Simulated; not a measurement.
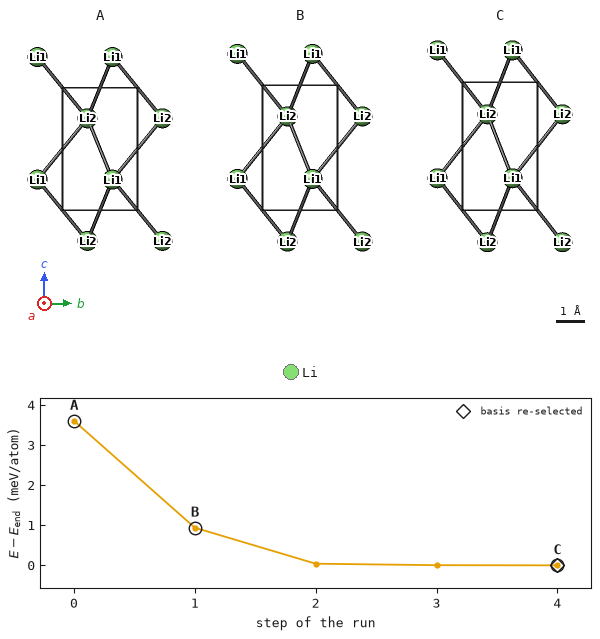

Frames of a relaxation of solid Li (set up in P6_3/mmc), marked on the history of the run. Style: ball-and-stick. Shown: the cell of the calculation, along the a axis.

Case: film's bulk on the substrate's plane, third vector and atoms relaxed.

Level of theory: DFT PBE+D3(BJ), scalar-relativistic, plane waves, PAW. Set-up: plane-wave cutoff 420 eV; k-point mesh 12 × 12 × 8; occupations gaussian; smearing width 0.1 eV; no spin polarisation; cell relaxed at fixed a, b, gamma; force threshold 0.01 eV/Å; at most 50 steps.

Question: Describe the path.

Answer: The atoms keep their places relative to the cell (all moves are under 0.005 Å). The drawn cell changes as follows: a = b unchanged at 3.157 Å, c 4.471 → 4.667 Å (+4.4 %); the volume changes by +4.4 %. Among the contacts that change: Li1–Li2 2.884 → 2.961 Å. Among the angles between lasting bonds that change: Li2–Li1–Li2 101.6° → 104.0°. The space group stays P6_3/mmc (No. 194). Over 3 accepted moves (4 points after the start) the energy falls by 3.6 meV per atom. All forces vanish by symmetry, so only the cell relaxes. Pressure: −0.75 GPa at the start and −1.28 GPa at the end. At 1 point the geometry stayed and the basis and grid were re-selected for the new cell (energy shift of less than 0.05 meV per atom at most each time). The run took roughly 6 core-seconds on a shared host. Energy changes below include the shifts from bases selected anew. From step 0 to 1: volume +2.1 %, energy −2.7 meV per atom. From step 1 to 4: volume +2.3 %, energy −0.9 meV per atom.

| step | E − E(0), meV/atom | pressure, GPa | volume, Å³/atom | note |
| --- | --- | --- | --- | --- |
| 0 | 0.00 | -0.75 | 19.297 |  |
| 1 | -2.67 | -1.02 | 19.698 |  |
| 2 | -3.56 | -1.24 | 20.061 |  |
| 3 | -3.60 | -1.28 | 20.142 |  |
| 4 | -3.60 | -1.28 | 20.142 | same geometry, new basis |
